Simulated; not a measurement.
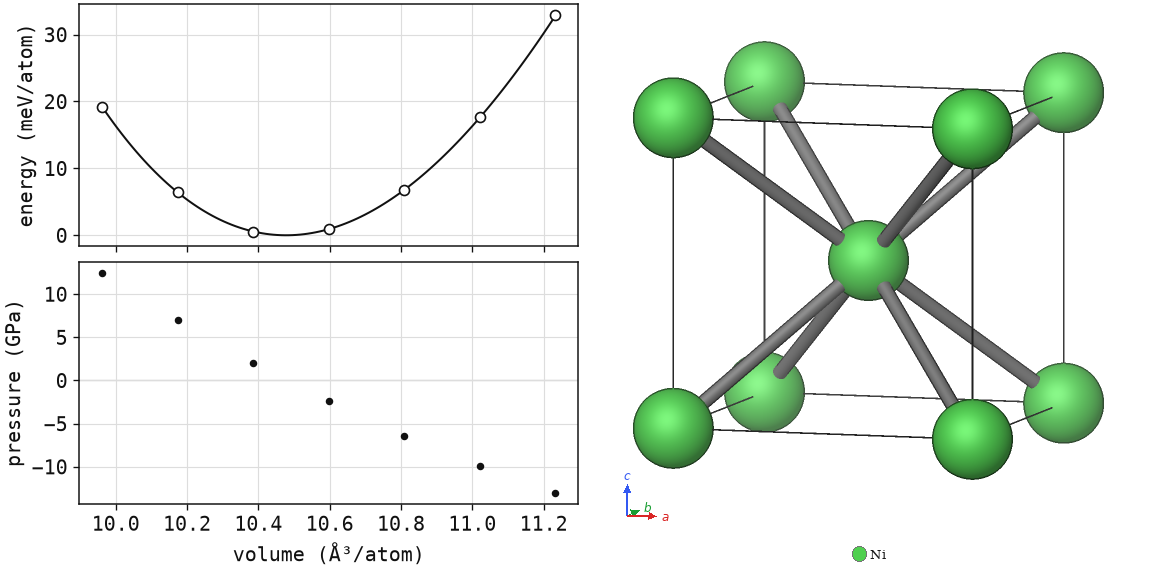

Plotted: energy and pressure against volume for Ni, space group Im-3m (No. 229). The conventional cell is drawn beside the plot.

The given structure:
```xyz
1
Lattice="-1.3837 1.3837 1.3837 1.3837 -1.3837 1.3837 1.3837 1.3837 -1.3837" Properties=species:S:1:pos:R:3 pbc="T T T"
Ni    0.0000    0.0000    0.0000
```

Computed with an electronic-structure code: all-electron LAPW DFT, collinear spins; energies at scaled volumes of the given cell, shape and fractions fixed, counted from the fit's minimum, third-order Birch-Murnaghan fit. Level: PBEsol, collinear spin.

k mesh 13×13×13; occupations Fermi–Dirac; smearing width 0.05 eV; potentials all electron LAPW, scalar relativistic; program settings basis error eV/atom 0.001.

### Give the fitted equation-of-state parameters.

A third-order Birch–Murnaghan fit gives V0 = 10.48 Å³/atom, B0 = 220 GPa and B′ = 4.6.

### Read off the course of the pressure.

It falls from 12.44 GPa at volume 9.96 Å³/atom to −13.03 GPa at 11.23 Å³/atom, and changes sign near 10.48 Å³/atom.

The computed values:

```tsv
volume (Å³/atom)	energy (meV/atom)	pressure (GPa)
9.96	19.20	12.44
10.17	6.43	6.96
10.39	0.56	2.00
10.60	0.91	-2.43
10.81	6.80	-6.39
11.02	17.64	-9.91
11.23	32.86	-13.03
```

The PBEsol equation of state behind this needed 64 s on 2 threads of Arm Neoverse V1. The host was shared, and the program was a development build.
